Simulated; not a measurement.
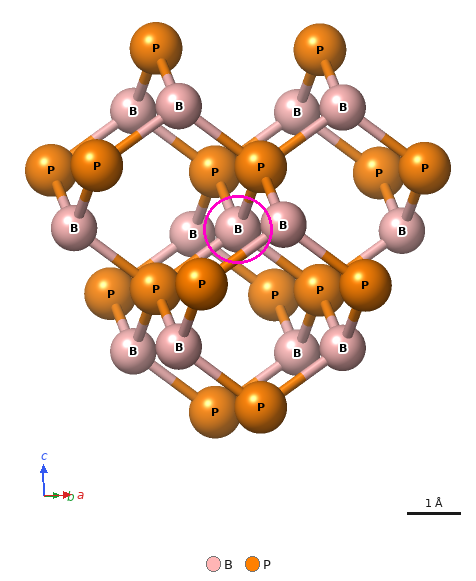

Perfect BP. A ball-and-stick model of the atoms within 3.8 Å of one point, seen from a free direction.

These are results of an electronic-structure code, DFT PBE, scalar-relativistic, plane waves, PAW, not measurements. (plane-wave cutoff 420 eV; k-point mesh 2 × 2 × 2; occupations gaussian; smearing width 0.01 eV; mesh shifted by (0.5, 0.5, 0.5); no spin polarisation) The cell is small and the k-mesh coarse, so the numbers are rough. A uniform background neutralises the charged cell. The axes drawn are those of the host's conventional cell.

A boron atom is replaced by carbon at the ringed place, in charge state +1. The supercell has 32 sites, and the atoms are relaxed at the host's cell.

Predict the relaxed surroundings of the defect.

In the host the B atom has 4 P at 1.97 Å; the C atom ends with 4 P at 1.94 Å. Of the host's atoms, a phosphorus atom moves furthest from its site, by 0.03 Å.

The relaxed defect, seen from the same direction:

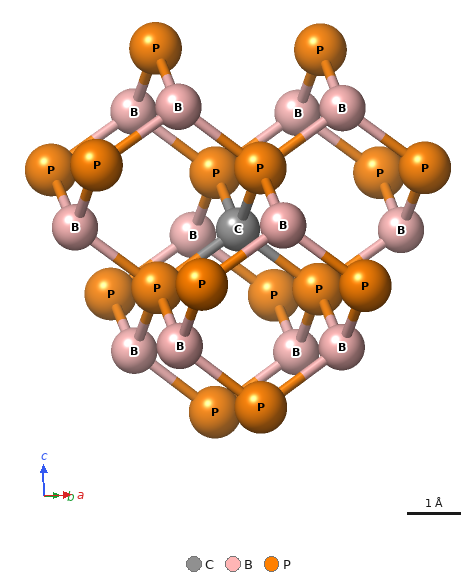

Wall-clock times with 32 atoms in the input, where recorded: PBE single point, 1.7 s; PBE relaxation, 8.4 s. They ran on 4 threads of Arm Neoverse V2. This isn't a like-for-like benchmark. The machines were shared with other jobs. The program was a development build.
